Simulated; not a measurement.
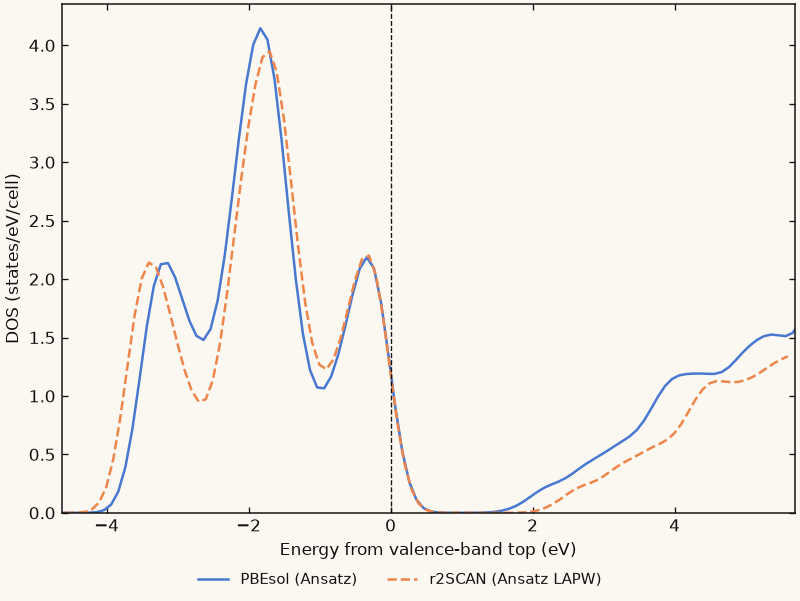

Total densities of states of SrC$_{2}$, space group I4/mmm (No. 139), 3 atoms in the primitive cell (a = 4.114 Å, c = 6.766 Å (tetragonal axes)), by two methods on the same cell. The DOS curves are built from the levels of the k mesh with Gaussians 0.55 eV wide, which also blur the band edges; ripples of that width can come from the mesh. Each is counted from its own valence-band top.

> What changes from one method to the other?

PBEsol gives a gap of 1.80 eV and r2SCAN (LAPW) gives a gap of 2.26 eV.

Settings. PBEsol: built-in PAW, no spin polarisation, no spin-orbit coupling, 9×9×9 k mesh, 420 eV cutoff, Fermi-Dirac smearing of 0.05 eV. r2SCAN (LAPW): all-electron LAPW, no spin polarisation, no spin-orbit coupling, 9×9×9 k mesh, Fermi-Dirac smearing of 0.05 eV.

Gaps are the smallest over all k points computed. The two runs differ in basis as well. The cell is at 5 GPa in PBEsol and 6 GPa in r2SCAN (LAPW). LDA, GGA and most meta-GGA functionals understate gaps. PBEsol: the k mesh misses the band edges, so the gap on the mesh is wider than the one along the path. PBEsol: the PAW data sets were made with another functional.

Wall times with 3 atoms in the input: PBEsol band structure, 4 s on 2 threads of Arm Neoverse V1; r2SCAN band structure, 69 s on 2 threads of Intel Xeon Platinum 8375C (Ice Lake). The times give a sense of scale, and aren't a controlled comparison. The hosts were shared, and the program was a development build.
